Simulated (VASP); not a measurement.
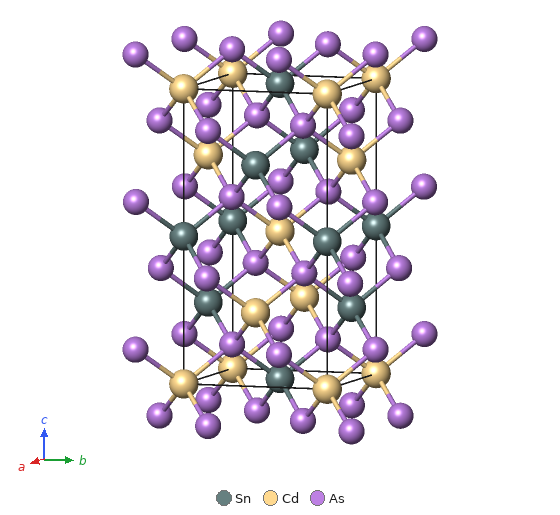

The compound is CdSnAs2 (space group I-42d, No. 122), taken as the end point of a relaxation with VASP Kohn-Sham DFT of a periodic cell, r2SCAN, VASP PAW PBE potentials, recommended in VASP 6.6.1.

Bonds are taken as As–Cd below 3 Å and As–Sn below 3 Å; no other contact counts. Simplification: prune 0- and 1-connected atoms, fold 2-connected ones into links.

Question: What kind of net remains, and which atoms are its nodes?

Answer: A uninodal 4-connected, three-periodic net: Sn, Cd and As are 4-connected nodes.

Question: Which named net is it?

Answer: It is the dia net, known from diamond, zinc blende and cristobalite.

Question: Is the net interpenetrated?

Answer: It is a single net, without interpenetration.

Question: Give the first eight terms of the coordination sequence (nodes one, two, three … edges away).

Answer: Sn, Cd and As: 4, 12, 24, 42, 64, 92, 124, 162.

Question: How many nodes does the smallest cycle have?

Answer: Six.

The simplified net, drawn on the atoms' positions. Nodes are coloured by element. Short stubs are edges that leave the cut-out.

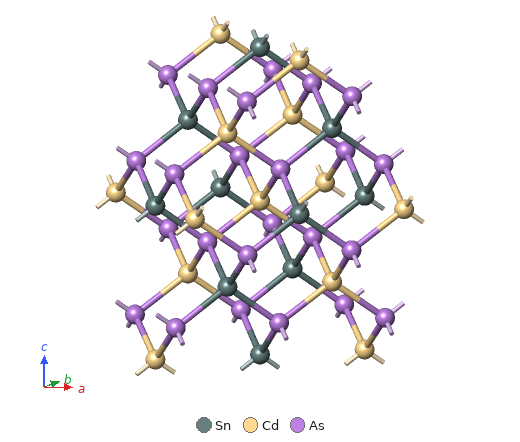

The r2SCAN cell relaxation behind this (8 atoms in its input) took 38 min of wall time on one MPI rank of AMD EPYC 9R45 (Zen 5). The command was `mpirun -np 1 vasp_std > vasp.out`. The host was shared with other jobs.
